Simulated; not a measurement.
```yaml
crystal:
  lattice:
    - [-5.50512, 5.50512, -5.50512]
    - [5.50512, 5.50512, 5.50512]
    - [5.50512, -5.50512, -5.50512]
  atoms:
    - { symbol: Ga, position: [0.24859, 0.24386, 0.50079] }
    - { symbol: Ga, position: [0.99765, 0.50014, 0.50088] }
    - { symbol: Ga, position: [0.50482, 0.25525, 0.25824] }
    - { symbol: Ga, position: [0.74972, 0.74504, 0.50314] }
    - { symbol: Ga, position: [0.26578, 0.50033, 0.28818] }
    - { symbol: Ga, position: [0.49861, 0.00117, 0.50302] }
    - { symbol: Ga, position: [0.98524, 0.74533, 0.24716] }
    - { symbol: Ga, position: [0.74009, 0.25502, 0.00200] }
    - { symbol: Ga, position: [0.48337, 0.50016, 0.00201] }
    - { symbol: Ga, position: [0.74975, 0.00132, 0.24688] }
    - { symbol: Ga, position: [0.97961, 0.21408, 0.71575] }
    - { symbol: Ga, position: [0.26576, 0.78621, 0.00203] }
    - { symbol: Ga, position: [0.99766, 0.99917, 0.00195] }
    - { symbol: Ga, position: [0.74008, 0.50020, 0.75691] }
    - { symbol: Ga, position: [0.50487, 0.75645, 0.75709] }
    - { symbol: Ga, position: [0.24856, 0.99898, 0.74575] }
    - { symbol: P, position: [0.24565, 0.24542, 0.74726] }
    - { symbol: P, position: [0.99207, 0.50012, 0.76028] }
    - { symbol: P, position: [0.49791, 0.24853, 0.50131] }
    - { symbol: P, position: [0.74953, 0.75183, 0.75293] }
    - { symbol: P, position: [0.25123, 0.50015, 0.52318] }
    - { symbol: P, position: [0.49787, 0.99947, 0.75036] }
    - { symbol: P, position: [0.99858, 0.74922, 0.50271] }
    - { symbol: P, position: [0.74952, 0.25110, 0.25364] }
    - { symbol: P, position: [0.50032, 0.50015, 0.25670] }
    - { symbol: P, position: [0.73000, 0.97896, 0.48081] }
    - { symbol: P, position: [0.99221, 0.25862, 0.00204] }
    - { symbol: P, position: [0.23379, 0.74181, 0.24366] }
    - { symbol: P, position: [0.99859, 0.00089, 0.25101] }
    - { symbol: P, position: [0.73436, 0.50017, 0.00202] }
    - { symbol: P, position: [0.50039, 0.75487, 0.00199] }
    - { symbol: P, position: [0.25122, 0.02128, 0.00201] }
    - { symbol: P, position: [0.14990, 0.50010, 0.00183] }
```

Spin-polarised.

All numbers below come from an electronic-structure code, DFT PBE, scalar-relativistic, plane waves, PAW.

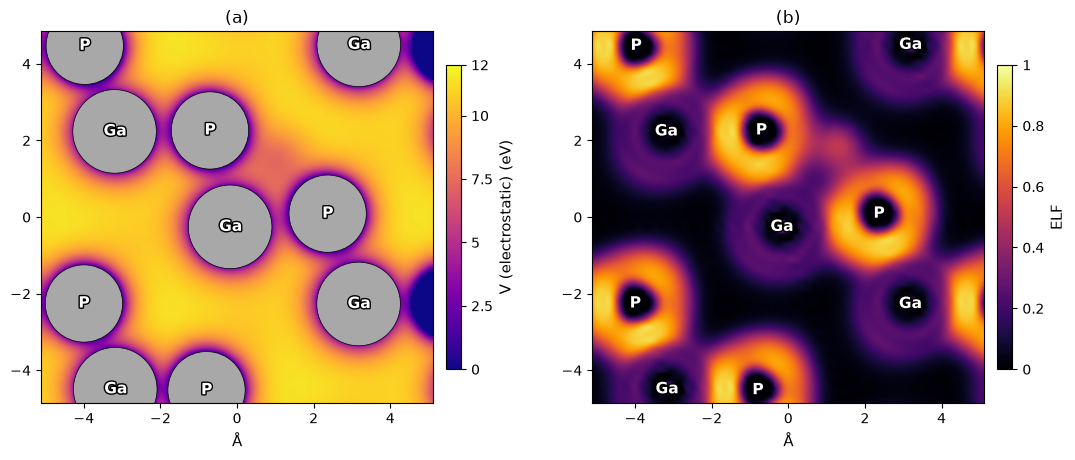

Ga$_{16}$P$_{17}$ (cell charge +2, with a compensating background) (cell with a defect). (a) electrostatic potential (local pseudopotential plus Hartree) felt by an electron; (b) ELF on the (100) plane of the calculation cell. Grey discs cover the atomic cores in the potential map.

> What does the map show?

The section cuts through Ga and P sites.
Ga–P (2.37 Å): the ELF peaks at about 0.90 in the valence shell of P, 0.7 Å from its nucleus, and is about 0.75 at the midpoint.
Ga–P (2.49 Å): the ELF peaks at about 0.90 in the valence shell of P, 0.8 Å from its nucleus, and is about 0.70 at the midpoint.
Ga–P (2.57 Å): the ELF peaks at about 0.85 in the valence shell of P, 0.8 Å from its nucleus, and is about 0.65 at the midpoint.
Outside the cores the potential energy rises away from the atoms and is highest about 2.3 Å from the nearest atoms; its zero is arbitrary.

Timing: the PBE relaxation behind this (33 atoms in its input) took 10 min (wall time) on 4 threads of Arm Neoverse V1, with a peak memory of 2.6 GiB. The command was `dft run input.yaml --threads 4 --pin off --max-ram 10240MiB --backend cpu --events-out ev --progress --plain --runs-dir out`. The host was shared, so the time is rough. The program was a development build.
